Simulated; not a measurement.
**HfGe2: geometry relaxation (part 1 of 2)**

System: HfGe2 (Cmcm, 6 atoms in the cell).
Method: DFT, r2SCAN, PAW with the program's default frozen-core files, scalar-relativistic, no spin polarisation.

The structure derives from an entry of the Crystallography Open Database. It belongs to a series of runs on one base structure; here: reactant 1 relaxed, PAW files.

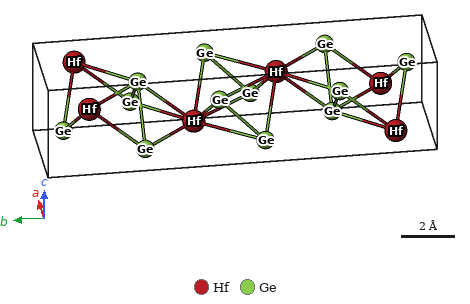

*The starting structure (ball-and-stick view of the cell 2 times as large as that of the calculation, set on its symmetry axes, seen at an oblique angle).*

Results in brief

| quantity | value |
| --- | --- |
| outcome | converged |
| space group (tolerance 0.01 Å) | Cmcm (63) |
| electrons treated | 108 |
| free energy | −48680.6306 eV |
| Fermi energy | 16.746 eV |
| pressure | 0.02 GPa |
| final volume | 106.75 Å³ |
| largest force (length of the vector) at the end | 0.002 eV/Å |
| final cell | a = 7.750 Å, b = 7.750 Å, c = 3.753 Å, α = 90.00°, β = 90.00°, γ = 151.73° |
| hardware | 2 threads of AMD EPYC (Zen 3), 24 GiB of memory available, shared host |
| wall time | 5 min (CPU time 10 min) |
| peak memory | 1.2 GiB |

Remarks

Spin–orbit coupling is left out, which matters for Hf.

The input
```yaml
crystal:
  lattice:
    - [1.9077, -7.502, 0.0]
    - [1.9077, 7.502, 0.0]
    - [0.0, 0.0, 3.7798]
  atoms:
    - { symbol: Hf, position: [0.894, 0.106, 0.25] }
    - { symbol: Hf, position: [0.106, 0.894, 0.75] }
    - { symbol: Ge, position: [0.25, 0.75, 0.25] }
    - { symbol: Ge, position: [0.75, 0.25, 0.75] }
    - { symbol: Ge, position: [0.559, 0.441, 0.25] }
    - { symbol: Ge, position: [0.441, 0.559, 0.75] }
kpoints:
  mp_grid: { grid: [9, 9, 9] }
scf:
  occupations: { method: fermi_dirac, width: 0.05 }
hamiltonian:
  xc: r2scan
  pseudopotentials: { kind: paw }
output:
  forces: true
  stress: true
  eigenvalues: true
  write_density: true
  write_potential: true
  elf: true
  volumetric_format: npy
relax:
  f_tol: 0.005
  max_steps: 50
  cell: {}
```

Run as:
```bash
dft run input.yaml --threads 2 --pin off --max-ram 5120MiB --backend cpu --events-out ev --progress --plain --runs-dir out
```

What the program printed
```
basis.fft_grid_basis auto: the FFT boxes are laid along the combinations [[1, 1, 0], [0, 1, 0], [0, 0, 1]] of the cell's own vectors, 3.815, 7.741 and 3.780 Å long. The dense box has 30×60×30 points. Along the cell's own vectors, as sized, it would have 60×60×30, 2.00 times as many. Of the 8 symmetry operations that the crystal satisfies within crystal.symmetry.tolerance (time reversal apart; of a slab, those that keep its plane) the dense box along the cell's own vectors carries 8, and the one as laid loses 4 of those. basis.fft_grid_basis: typed keeps the cell's own vectors: state it where this run's energies or levels are differenced outside the engine with another run's, or held beside a run that keeps those vectors. Those combinations have planes normal to reciprocal vector 3, as the cell's own vectors have. Each planar average written beside output.write_density, output.write_potential has a row for each plane of the box: 30. The volumetric files lie along those combinations, not along the cell's own vectors: a cube or XSF file states them, and fields.json those of NumPy files.
Engine: dft, x86_64-unknown-linux-gnu
Pseudopotentials: kind: paw
Pseudopotential: Hf, paw, valence charge 26, recommended cutoff 500 eV (meta_gga), Hf.paw
Pseudopotential: Ge, paw, valence charge 14, recommended cutoff 500 eV (meta_gga), Ge.paw
Functional definition: r2SCAN
  parameter k0 = 0.174
  parameter k1 = 0.065
  parameter a1 = 4.9479
  exchange = r2scan_x(k0 = k0, k1 = k1, a1 = a1)
  correlation = r2scan_c
Crystal: 6 atoms, lattice volume = 108.190 Å³
Basis set: ecut = 500 eV, 2717 PW (Γ), FFT grids on a1+a2, a2, a3, exchange–correlation on 120×240×120 points (64 copies of the dense FFT grid, shifted against one another)
Bands: 65, of which v1, the nominal top of the filled ones, is band 54 counted from 1 (53 counted from 0)
Symmetry: 8 space group operations
Space group: Cmcm (ITA 63), of the structure as read, at distance tolerance 4.8e-5 Å
k-points: 125 of 729
Non-local potential: Hf, projectors of the file, l = 0: 3, l = 1: 2, l = 2: 2, l = 3: 3
Non-local potential: Ge, projectors of the file, l = 0: 2, l = 1: 2, l = 2: 3, l = 3: 1
PAW form: soft (Blöchl's): semilocal exchange-correlation on the pseudo side does not see the compensation charge
PAW frozen core: Hf, regenerated for the run's functional (the file was generated under x = pbe(κ = 0.804, μ = 0.2195149727645171), c = pbe(β = 0.06672455060314922))
PAW frozen core: Ge, regenerated for the run's functional (the file was generated under x = pbe(κ = 0.804, μ = 0.2195149727645171), c = pbe(β = 0.06672455060314922))
PAW one-centre angular grid: Hf, 974 points (default); XC on 160 Gauss nodes
PAW one-centre angular grid: Ge, 590 points (default); XC on 160 Gauss nodes
Initial density: superposition of atomic densities (neutral atoms: chi_scale 0, normalization atom), corrected by the library's trained network
Initial wavefunctions: pseudopotential atomic-orbital guess
Functional: x = r2scan, c = r2scan; τ floored in thin density (d = 2e-4 eV/Å³)
SCF iter   1: F=—  HF=-48680.551096 eV  |F-HF|=—  |Δ(HF+E_count)|=         —  Δρ=7.53e-3  dr2=3.05e-2  dr2_τ=6.28e-2  ethr=1.77e-3  ⟨swp⟩=5.1  Hψ=24187  notcnv=0  defer=134
preconditioner: auto → Kerker (q_TF=auto, 2.727 Å⁻¹)  [metal: Δε(μ)=0.005 eV  Ē_g=21.458 eV  σ=0.050 eV  W_gap=0.03  n_scr=44 (ndim 8)  ℏωp=36.4 eV  f_vac=0.000  D(μ)=1.71/eV (n_scr^D=6)]
SCF iter   2: F=—  HF=-48680.618149 eV  |F-HF|=—  |Δ(HF+E_count)|=   6.71e-2  Δρ=3.22e-3  dr2=9.62e-3  dr2_τ=1.84e-3  ethr=2.82e-5  ⟨swp⟩=2.0  Hψ=17157  notcnv=0  defer=343
SCF iter   3: F=—  HF=-48680.617902 eV  |F-HF|=—  |Δ(HF+E_count)|=   2.48e-4  Δρ=2.39e-3  dr2=4.75e-3  dr2_τ=2.19e-4  ethr=8.90e-6  ⟨swp⟩=2.0  Hψ=10961  notcnv=0  defer=343
SCF iter   4: F=—  HF=-48680.619477 eV  |F-HF|=—  |Δ(HF+E_count)|=   1.58e-3  Δρ=7.84e-4  dr2=7.66e-4  dr2_τ=4.22e-5  ethr=4.40e-6  ⟨swp⟩=2.0  Hψ=14537  notcnv=0  defer=343
SCF iter   5: F=—  HF=-48680.619276 eV  |F-HF|=—  |Δ(HF+E_count)|=   2.01e-4  Δρ=2.36e-4  dr2=2.54e-5  dr2_τ=2.94e-6  ethr=7.09e-7  ⟨swp⟩=2.0  Hψ=13634  notcnv=0  defer=343
SCF iter   6: F=—  HF=-48680.619302 eV  |F-HF|=—  |Δ(HF+E_count)|=   2.62e-5  Δρ=7.61e-5  dr2=8.05e-6  dr2_τ=1.91e-7  ethr=2.35e-8  ⟨swp⟩=2.0  Hψ=14542  notcnv=0  defer=343
SCF iter   7: F=—  HF=-48680.619305 eV  |F-HF|=—  |Δ(HF+E_count)|=   3.09e-6  Δρ=2.34e-5  dr2=9.00e-7  dr2_τ=3.72e-8  ethr=7.45e-9  ⟨swp⟩=2.0  Hψ=14215  notcnv=0  defer=343
SCF iter   8: F=—  HF=-48680.619305 eV  |F-HF|=—  |Δ(HF+E_count)|=   2.54e-7  Δρ=7.46e-6  dr2=1.05e-7  dr2_τ=2.48e-9  ethr=8.33e-10  ⟨swp⟩=2.0  Hψ=13543  notcnv=0  defer=343
SCF iter   9: F=-48680.619305 eV  HF=-48680.619305 eV  |F-HF|=5.20e-8  |Δ(HF+E_count)|=  8.88e-10  Δρ=4.38e-6  dr2=1.73e-8  dr2_τ=6.86e-10  ethr=9.26e-11  ⟨swp⟩=12.4  Hψ=57170  notcnv=0
SCF 1 converged in 9 iterations: F = -48680.619305 eV  dr2 = 1.73e-8
  greatest PAW one-centre occupation: 0.998 electrons in one spin orbital (limit 2), on the Hf atom at site 1 (counted from 0), in its partial waves of l = 3
relax step   1: F+E_penalty+E_count = -48680.61930519 eV  Δ(F+E_penalty+E_count) = +0.000e0 eV  max|allowed force component| = 5.806e-2 eV/Å  Δτ_max = 0.0000 Å  P = -1.703 GPa  Ω = 108.190 Å³  (9 SCF iters, dr2 threshold 1.00e-7 eV, accepted)
Crystal: 6 atoms, lattice volume = 104.874 Å³
Basis set: ecut = 500 eV, 2669 PW (Γ), FFT grids on a1+a2, a2, a3, exchange–correlation on 120×240×120 points (64 copies of the dense FFT grid, shifted against one another)
Initial density: handed on by an earlier stage of this run
Initial wavefunctions: those handed on with the density
iter 1 solved again at ethr=3.26e-5 eV; its pass at ethr=3.10e-3 eV (dr2=3.52e-2 eV) is discarded
SCF iter   1: F=—  HF=-48680.527899 eV  |F-HF|=—  |Δ(HF+E_count)|=         —  Δρ=3.96e-3  dr2=3.52e-2  dr2_τ=1.12e-1  ethr=3.26e-5  ⟨swp⟩=1.8  Hψ=36788  notcnv=0
preconditioner: auto → Kerker (q_TF=auto, 2.742 Å⁻¹)  [metal: Δε(μ)=0.029 eV  Ē_g=21.342 eV  σ=0.050 eV  W_gap=0.14  n_scr=44 (ndim 8)  ℏωp=37.0 eV  f_vac=0.000  D(μ)=1.57/eV (n_scr^D=2)]
SCF iter   2: F=—  HF=-48680.614584 eV  |F-HF|=—  |Δ(HF+E_count)|=   8.67e-2  Δρ=1.99e-3  dr2=7.44e-3  dr2_τ=3.36e-4  ethr=3.26e-5  ⟨swp⟩=2.0  Hψ=16255  notcnv=0
SCF iter   3: F=—  HF=-48680.613858 eV  |F-HF|=—  |Δ(HF+E_count)|=   7.26e-4  Δρ=8.80e-4  dr2=1.69e-3  dr2_τ=6.08e-5  ethr=6.89e-6  ⟨swp⟩=2.0  Hψ=11342  notcnv=0
SCF iter   4: F=—  HF=-48680.613274 eV  |F-HF|=—  |Δ(HF+E_count)|=   5.84e-4  Δρ=4.35e-4  dr2=4.26e-4  dr2_τ=1.27e-5  ethr=1.57e-6  ⟨swp⟩=2.0  Hψ=14700  notcnv=0
SCF iter   5: F=—  HF=-48680.613285 eV  |F-HF|=—  |Δ(HF+E_count)|=   1.05e-5  Δρ=1.75e-4  dr2=6.93e-5  dr2_τ=2.89e-6  ethr=3.95e-7  ⟨swp⟩=2.0  Hψ=11366  notcnv=0
SCF iter   6: F=—  HF=-48680.613278 eV  |F-HF|=—  |Δ(HF+E_count)|=   6.93e-6  Δρ=7.38e-5  dr2=9.80e-6  dr2_τ=4.46e-7  ethr=6.41e-8  ⟨swp⟩=2.0  Hψ=14883  notcnv=0
SCF iter   7: F=—  HF=-48680.613277 eV  |F-HF|=—  |Δ(HF+E_count)|=   7.50e-7  Δρ=4.15e-5  dr2=3.37e-6  dr2_τ=6.91e-8  ethr=9.07e-9  ⟨swp⟩=2.0  Hψ=14878  notcnv=0
SCF iter   8: F=-48680.613277 eV  HF=-48680.613277 eV  |F-HF|=1.51e-7  |Δ(HF+E_count)|=   4.29e-7  Δρ=1.60e-5  dr2=3.79e-7  dr2_τ=5.63e-9  ethr=5.56e-10  ⟨swp⟩=6.6  Hψ=57875  notcnv=0
the search or the solves at the SCF's close seem to have found levels that the self-consistency loop had missed (the run counts 1). By its estimate they hold under 1e-12 electrons; where the run keeps them, the occupations were computed again with them
SCF 2 converged in 8 iterations: F = -48680.613277 eV  dr2 = 3.79e-7
relax step   2: F+E_penalty+E_count = -48680.61327719 eV  Δ(F+E_penalty+E_count) = +6.028e-3 eV  max|allowed force component| = 2.049e-1 eV/Å  Δτ_max = 0.0199 Å  P = +2.379 GPa  Ω = 104.874 Å³  energy of the carried Pulay correction = +9.581e-4 eV  (8 SCF iters, dr2 threshold 6.00e-7 eV, rejected (line search))
Crystal: 6 atoms, lattice volume = 106.959 Å³
Basis set: ecut = 500 eV, 2697 PW (Γ), FFT grids on a1+a2, a2, a3, exchange–correlation on 120×240×120 points (64 copies of the dense FFT grid, shifted against one another)
iter 1 solved again at ethr=1.48e-5 eV; its pass at ethr=3.10e-3 eV (dr2=1.60e-2 eV) is discarded
SCF iter   1: F=—  HF=-48680.592518 eV  |F-HF|=—  |Δ(HF+E_count)|=         —  Δρ=2.65e-3  dr2=1.61e-2  dr2_τ=5.41e-2  ethr=1.48e-5  ⟨swp⟩=2.0  Hψ=30868  notcnv=0
preconditioner: auto → Kerker (q_TF=auto, 2.733 Å⁻¹)  [metal: Δε(μ)=0.007 eV  Ē_g=21.330 eV  σ=0.050 eV  W_gap=0.04  n_scr=44 (ndim 8)  ℏωp=36.6 eV  f_vac=0.000  D(μ)=1.69/eV (n_scr^D=6)]
SCF iter   2: F=—  HF=-48680.631214 eV  |F-HF|=—  |Δ(HF+E_count)|=   3.87e-2  Δρ=1.30e-3  dr2=3.51e-3  dr2_τ=1.31e-4  ethr=1.48e-5  ⟨swp⟩=2.0  Hψ=16252  notcnv=0
SCF iter   3: F=—  HF=-48680.630812 eV  |F-HF|=—  |Δ(HF+E_count)|=   4.02e-4  Δρ=5.74e-4  dr2=8.60e-4  dr2_τ=1.92e-5  ethr=3.25e-6  ⟨swp⟩=2.0  Hψ=11342  notcnv=0
SCF iter   4: F=—  HF=-48680.630575 eV  |F-HF|=—  |Δ(HF+E_count)|=   2.37e-4  Δρ=2.80e-4  dr2=2.42e-4  dr2_τ=5.44e-6  ethr=7.96e-7  ⟨swp⟩=2.0  Hψ=14611  notcnv=0
SCF iter   5: F=—  HF=-48680.630569 eV  |F-HF|=—  |Δ(HF+E_count)|=   6.39e-6  Δρ=1.24e-4  dr2=4.14e-5  dr2_τ=1.29e-6  ethr=2.24e-7  ⟨swp⟩=2.0  Hψ=11352  notcnv=0
SCF iter   6: F=—  HF=-48680.630564 eV  |F-HF|=—  |Δ(HF+E_count)|=   4.72e-6  Δρ=4.44e-5  dr2=3.43e-6  dr2_τ=1.40e-7  ethr=3.84e-8  ⟨swp⟩=2.0  Hψ=14709  notcnv=0
SCF iter   7: F=—  HF=-48680.630564 eV  |F-HF|=—  |Δ(HF+E_count)|=   1.28e-7  Δρ=2.46e-5  dr2=1.26e-6  dr2_τ=4.00e-8  ethr=3.17e-9  ⟨swp⟩=2.0  Hψ=14883  notcnv=0
SCF iter   8: F=—  HF=-48680.630564 eV  |F-HF|=—  |Δ(HF+E_count)|=   3.12e-7  Δρ=1.04e-5  dr2=1.48e-7  dr2_τ=1.69e-9  ethr=1.17e-9  ⟨swp⟩=2.0  Hψ=14886  notcnv=0
SCF iter   9: F=—  HF=-48680.630564 eV  |F-HF|=—  |Δ(HF+E_count)|=   1.03e-8  Δρ=2.75e-6  dr2=1.17e-8  dr2_τ=8.02e-10  ethr=1.37e-10  ⟨swp⟩=2.0  Hψ=14887  notcnv=0
SCF iter  10: F=—  HF=-48680.630564 eV  |F-HF|=—  |Δ(HF+E_count)|=   3.22e-9  Δρ=9.98e-7  dr2=1.76e-9  dr2_τ=6.38e-11  ethr=1.08e-11  ⟨swp⟩=2.0  Hψ=14885  notcnv=0
SCF iter  11: F=—  HF=-48680.630564 eV  |F-HF|=—  |Δ(HF+E_count)|=  3.78e-10  Δρ=5.74e-7  dr2=4.30e-10  dr2_τ=8.80e-12  ethr=1.63e-12  ⟨swp⟩=2.0  Hψ=13888  notcnv=0
SCF iter  12: F=—  HF=-48680.630564 eV  |F-HF|=—  |Δ(HF+E_count)|=  2.47e-10  Δρ=2.72e-7  dr2=8.66e-11  dr2_τ=2.36e-12  ethr=1.00e-12  ⟨swp⟩=2.0  Hψ=13263  notcnv=0
SCF iter  13: F=-48680.630564 eV  HF=-48680.630564 eV  |F-HF|=1.46e-11  |Δ(HF+E_count)|=  5.82e-11  Δρ=7.36e-8  dr2=1.46e-11  dr2_τ=2.43e-13  ethr=1.00e-12  ⟨swp⟩=5.5  Hψ=36098  notcnv=0
SCF 3 converged in 13 iterations: F = -48680.630564 eV  dr2 = 1.46e-11
relax step   3: F+E_penalty+E_count = -48680.63056420 eV  Δ(F+E_penalty+E_count) = -1.126e-2 eV  max|allowed force component| = 1.380e-2 eV/Å  Δτ_max = 0.0056 Å  P = -0.251 GPa  Ω = 106.959 Å³  energy of the carried Pulay correction = +3.522e-4 eV  (13 SCF iters, accepted)
Crystal: 6 atoms, lattice volume = 106.803 Å³
iter 1 solved again at ethr=4.13e-7 eV; its pass at ethr=3.10e-3 eV (dr2=4.46e-4 eV) is discarded
SCF iter   1: F=—  HF=-48680.629831 eV  |F-HF|=—  |Δ(HF+E_count)|=         —  Δρ=4.71e-4  dr2=4.45e-4  dr2_τ=2.07e-3  ethr=4.13e-7  ⟨swp⟩=2.2  Hψ=31787  notcnv=0
preconditioner: auto → Kerker (q_TF=auto, 2.733 Å⁻¹)  [metal: Δε(μ)=0.000 eV  Ē_g=21.312 eV  σ=0.050 eV  W_gap=0.00  n_scr=44 (ndim 8)  ℏωp=36.6 eV  f_vac=0.000  D(μ)=1.67/eV (n_scr^D=6)]
SCF iter   2: F=—  HF=-48680.630988 eV  |F-HF|=—  |Δ(HF+E_count)|=   1.16e-3  Δρ=2.62e-4  dr2=1.63e-4  dr2_τ=2.71e-6  ethr=4.12e-7  ⟨swp⟩=2.0  Hψ=14887  notcnv=0
SCF iter   3: F=—  HF=-48680.630959 eV  |F-HF|=—  |Δ(HF+E_count)|=   2.95e-5  Δρ=9.05e-5  dr2=2.65e-5  dr2_τ=9.43e-7  ethr=1.51e-7  ⟨swp⟩=2.1  Hψ=9682  notcnv=0
SCF iter   4: F=—  HF=-48680.630954 eV  |F-HF|=—  |Δ(HF+E_count)|=   4.96e-6  Δρ=5.55e-5  dr2=8.20e-6  dr2_τ=2.59e-7  ethr=2.46e-8  ⟨swp⟩=2.0  Hψ=11399  notcnv=0
SCF iter   5: F=—  HF=-48680.630953 eV  |F-HF|=—  |Δ(HF+E_count)|=   1.14e-6  Δρ=3.50e-5  dr2=1.61e-6  dr2_τ=7.43e-8  ethr=7.59e-9  ⟨swp⟩=2.0  Hψ=11345  notcnv=0
SCF iter   6: F=-48680.630953 eV  HF=-48680.630953 eV  |F-HF|=5.85e-8  |Δ(HF+E_count)|=   2.24e-7  Δρ=1.03e-5  dr2=1.77e-7  dr2_τ=3.06e-9  ethr=3.09e-10  ⟨swp⟩=7.0  Hψ=54617  notcnv=0
SCF 4 converged in 6 iterations: F = -48680.630953 eV  dr2 = 1.77e-7
relax step   4: F+E_penalty+E_count = -48680.63095294 eV  Δ(F+E_penalty+E_count) = -3.887e-4 eV  max|allowed force component| = 8.454e-3 eV/Å  Δτ_max = 0.0032 Å  P = -0.018 GPa  Ω = 106.803 Å³  energy of the carried Pulay correction = +3.971e-4 eV  (6 SCF iters, dr2 threshold 3.34e-7 eV, accepted)
Crystal: 6 atoms, lattice volume = 106.752 Å³
iter 1 solved again at ethr=1.65e-7 eV; its pass at ethr=3.10e-3 eV (dr2=1.78e-4 eV) is discarded
SCF iter   1: F=—  HF=-48680.630804 eV  |F-HF|=—  |Δ(HF+E_count)|=         —  Δρ=2.00e-4  dr2=1.75e-4  dr2_τ=3.94e-4  ethr=1.65e-7  ⟨swp⟩=2.0  Hψ=28566  notcnv=0
preconditioner: auto → Kerker (q_TF=auto, 2.734 Å⁻¹)  [metal: Δε(μ)=0.004 eV  Ē_g=21.313 eV  σ=0.050 eV  W_gap=0.02  n_scr=44 (ndim 8)  ℏωp=36.7 eV  f_vac=0.000  D(μ)=1.68/eV (n_scr^D=6)]
SCF iter   2: F=—  HF=-48680.631003 eV  |F-HF|=—  |Δ(HF+E_count)|=   1.99e-4  Δρ=1.14e-4  dr2=7.36e-5  dr2_τ=4.90e-7  ethr=1.62e-7  ⟨swp⟩=2.0  Hψ=14753  notcnv=0
SCF iter   3: F=—  HF=-48680.630993 eV  |F-HF|=—  |Δ(HF+E_count)|=   9.93e-6  Δρ=4.07e-5  dr2=9.26e-6  dr2_τ=1.37e-7  ethr=6.82e-8  ⟨swp⟩=2.0  Hψ=8889  notcnv=0
SCF iter   4: F=—  HF=-48680.630989 eV  |F-HF|=—  |Δ(HF+E_count)|=   3.95e-6  Δρ=2.72e-5  dr2=2.25e-6  dr2_τ=6.43e-8  ethr=8.57e-9  ⟨swp⟩=2.0  Hψ=11322  notcnv=0
SCF iter   5: F=—  HF=-48680.630989 eV  |F-HF|=—  |Δ(HF+E_count)|=   2.93e-7  Δρ=1.50e-5  dr2=3.03e-7  dr2_τ=1.79e-8  ethr=2.09e-9  ⟨swp⟩=2.0  Hψ=11352  notcnv=0
SCF iter   6: F=—  HF=-48680.630989 eV  |F-HF|=—  |Δ(HF+E_count)|=   1.56e-8  Δρ=5.51e-6  dr2=4.38e-8  dr2_τ=1.10e-9  ethr=2.81e-10  ⟨swp⟩=2.0  Hψ=11362  notcnv=0
SCF iter   7: F=—  HF=-48680.630989 eV  |F-HF|=—  |Δ(HF+E_count)|=   9.18e-9  Δρ=3.06e-6  dr2=1.81e-8  dr2_τ=3.52e-10  ethr=8.38e-12  ⟨swp⟩=7.0  Hψ=48177  notcnv=0
SCF iter   8: F=-48680.630989 eV  HF=-48680.630989 eV  |F-HF|=1.75e-10  |Δ(HF+E_count)|=   3.42e-9  Δρ=1.10e-6  dr2=1.79e-9  dr2_τ=4.38e-11  ethr=8.38e-12  ⟨swp⟩=6.8  Hψ=42796  notcnv=0
SCF 5 converged in 8 iterations: F = -48680.630989 eV  dr2 = 1.79e-9
relax step   5: F+E_penalty+E_count = -48680.63098875 eV  Δ(F+E_penalty+E_count) = -3.582e-5 eV  max|allowed force component| = 1.796e-3 eV/Å  Δτ_max = 0.0015 Å  P = +0.022 GPa  Ω = 106.752 Å³  energy of the carried Pulay correction = +4.119e-4 eV  (8 SCF iters, dr2 threshold 9.05e-9 eV, accepted)
Initial wavefunctions: pseudopotential atomic-orbital guess (no wavefunctions were taken with the density)
iter 1 solved again at ethr=2.49e-8 eV; its pass at ethr=3.10e-3 eV (dr2=2.69e-5 eV) is discarded
SCF iter   1: F=—  HF=-48680.630594 eV  |F-HF|=—  |Δ(HF+E_count)|=         —  Δρ=1.62e-5  dr2=2.84e-8  dr2_τ=1.55e-7  ethr=2.49e-8  ⟨swp⟩=3.4  Hψ=48406  notcnv=0
preconditioner: auto → Kerker (q_TF=auto, 2.734 Å⁻¹)  [metal: Δε(μ)=0.004 eV  Ē_g=21.315 eV  σ=0.050 eV  W_gap=0.02  n_scr=44 (ndim 8)  ℏωp=36.7 eV  f_vac=0.000  D(μ)=1.68/eV (n_scr^D=6)]
SCF iter   2: F=—  HF=-48680.630596 eV  |F-HF|=—  |Δ(HF+E_count)|=   1.63e-6  Δρ=1.04e-5  dr2=2.77e-8  dr2_τ=9.72e-9  ethr=2.63e-11  ⟨swp⟩=2.1  Hψ=14904  notcnv=0
SCF iter   3: F=—  HF=-48680.630596 eV  |F-HF|=—  |Δ(HF+E_count)|=   2.70e-7  Δρ=3.57e-6  dr2=4.40e-9  dr2_τ=1.02e-9  ethr=2.57e-11  ⟨swp⟩=2.0  Hψ=10123  notcnv=0
SCF iter   4: F=—  HF=-48680.630596 eV  |F-HF|=—  |Δ(HF+E_count)|=   2.06e-8  Δρ=6.68e-7  dr2=3.14e-10  dr2_τ=2.96e-11  ethr=4.08e-12  ⟨swp⟩=2.0  Hψ=13438  notcnv=0
SCF iter   5: F=—  HF=-48680.630596 eV  |F-HF|=—  |Δ(HF+E_count)|=  9.90e-10  Δρ=2.12e-7  dr2=7.96e-11  dr2_τ=9.34e-12  ethr=1.00e-12  ⟨swp⟩=3.0  Hψ=16150  notcnv=0
SCF iter   6: F=-48680.630596 eV  HF=-48680.630596 eV  |F-HF|=1.46e-11  |Δ(HF+E_count)|=  7.28e-11  Δρ=1.24e-7  dr2=2.43e-11  dr2_τ=1.02e-12  ethr=1.00e-12  ⟨swp⟩=5.0  Hψ=35709  notcnv=0
SCF 6 converged in 6 iterations: F = -48680.630596 eV  dr2 = 2.43e-11
relax step   6: F+E_penalty+E_count = -48680.63059581 eV  Δ(F+E_penalty+E_count) = +3.929e-4 eV  max|allowed force component| = 1.813e-3 eV/Å  Δτ_max = 0.0000 Å  P = +0.019 GPa  Ω = 106.752 Å³  stress off target by 2.52e-2 GPa  SCF on the basis re-selected at this cell (its energy is not comparable with the rows above)  (6 SCF iters)
```

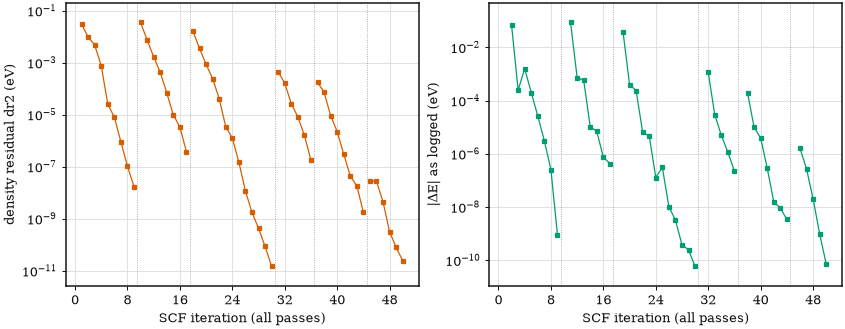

*Convergence of the self-consistent field: density residual dr2 and size of the energy change against the SCF iteration. The dotted lines part the SCF passes of the relaxation: geometry steps, rejected trials and re-solves on a re-selected basis.*

The 6 passes take 6 to 13 iterations each, 50 in all.

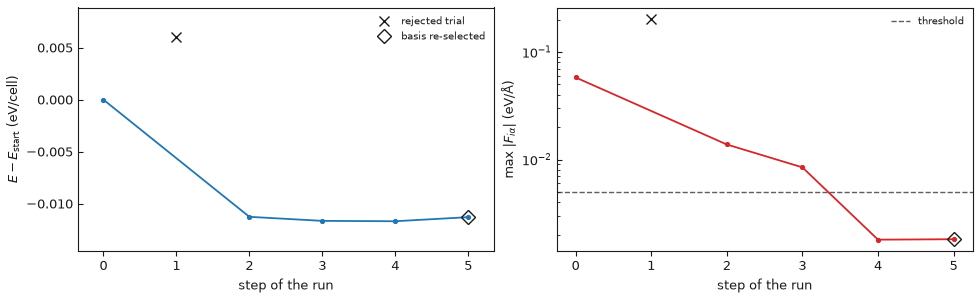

*Progress of the relaxation, step by step (the first geometry is step 0 here and step 1 in the log).*
